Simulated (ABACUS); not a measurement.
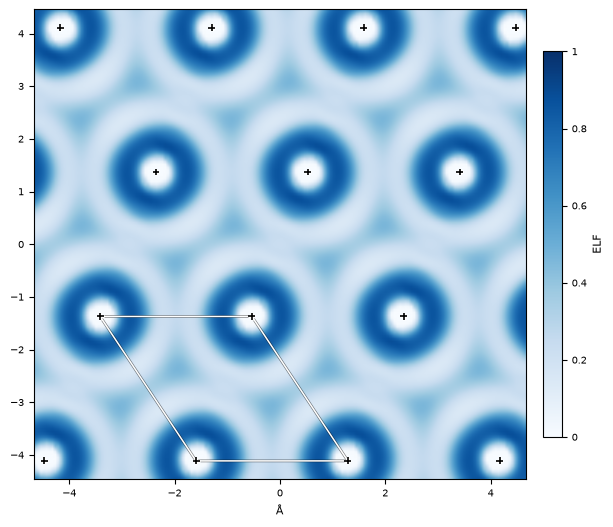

The ELF on a plane through atoms (crosses mark nuclei in the plane).

Computed with Kohn-Sham DFT of a periodic cell, PBEsol, PseudoDojo NC SR 0.4.1 PBEsol standard in ABACUS 3.10.1.

Candidates:
A. MgO, a = 4.19 Å, b = 4.19 Å, c = 4.19 Å, α = 90.00°, β = 90.00°, γ = 90.00°. Space group Fm-3m; a cell that goes back to a database of computed crystals (as listed there, or changed since), not necessarily the ambient phase; computed pressure about 2 GPa in this cell.
B. Nb, a = 2.83 Å, b = 2.88 Å, c = 2.88 Å, α = 109.67°, β = 107.51°, γ = 109.60°. Space group P-1; changed on purpose from its base cell (cell strained at random at fixed volume); computed pressure about −8 GPa in this cell.
C. HfO2, a = 3.56 Å, b = 3.56 Å, c = 5.17 Å, α = 90.00°, β = 90.00°, γ = 90.00°. Space group P1; a structure from a database of computed crystals, not necessarily the ambient phase; changed on purpose from its base cell (atoms moved at random by about 0.05 A); not relaxed (largest force 1.5 eV/Å).

Question: Which system is this?

Answer: Candidate B: Nb on the (11̄0) plane of the conventional cell, which holds Nb. Nb–Nb (2.88 Å): the ELF is about 0.25 at the midpoint; no localised pair shows between them. Nb–Nb (2.94 Å): the ELF is about 0.25 at the midpoint (no localised pair shows between them).

Timing: 3 timed runs behind this (PBEsol single point) took 3.6 s to 3 min of wall time each, on 4 MPI ranks of AMD EPYC 9R45 (Zen 5) or Intel Xeon Platinum 8488C (Sapphire Rapids). Launch command: `OMP_NUM_THREADS=1 mpirun -np 4 abacus > log`. The hosts were shared with other jobs, which can slow a run.
